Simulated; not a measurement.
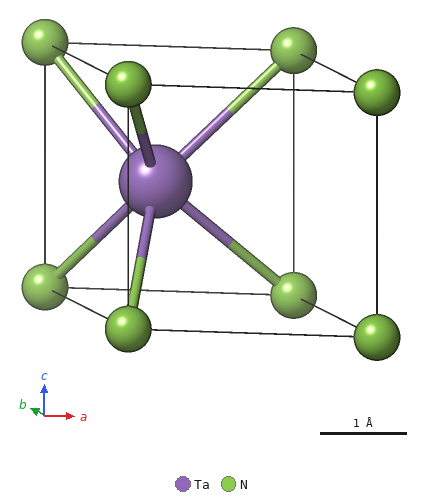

Phonons of a crystal of TaN, space group P-6m2 (No. 187), at the zone centre. The picture is a ball-and-stick view of the cell of the calculation, seen slightly off an axis.

All numbers below come from DFT PBE, scalar-relativistic, plane waves, PAW. Set-up: plane-wave cutoff 420 eV; k-point mesh 24 × 24 × 20; occupations fermi dirac; smearing width 0.15 eV; no spin polarisation.

The frequencies depend somewhat on the k-mesh and the smearing.

Q: List the optical modes.

A: The calculation's cell holds 2 atoms, so there are 3 optical modes, in 2 levels. The optical modes span E′ + A₂″. No level is unstable.

| level | symmetry | frequency (cm⁻¹) | activity |
| --- | --- | --- | --- |
| 1 | E′ | 511 | infrared- and Raman-active |
| 2 | A₂″ | 530 | infrared-active |

In this calculation the crystal has no gap, so free carriers would screen its infrared response.

The modes drawn as arrows (one member of each degenerate set):

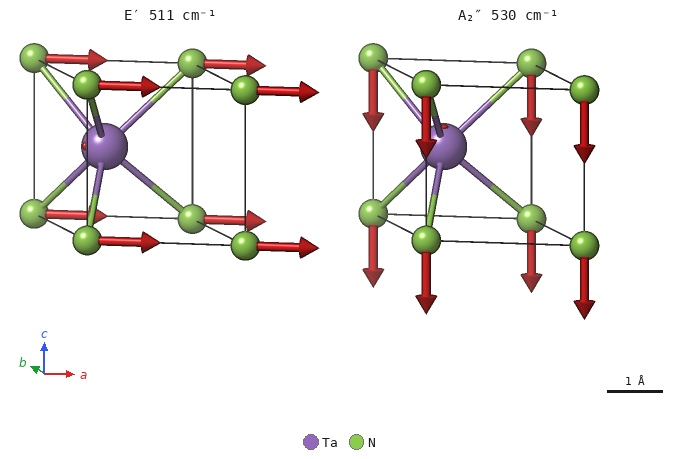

Timing: a run of the PBE phonon calculation behind this took 3.7 min (wall time) on one thread of Arm Neoverse V1, with a peak memory of 1.6 GiB. Launch command: `dft run input.yaml --threads 1 --pin off --max-ram 2560MiB --backend cpu --events-out ev --progress --plain --runs-dir out`. The host was shared, so the time is rough. The program was a development build.
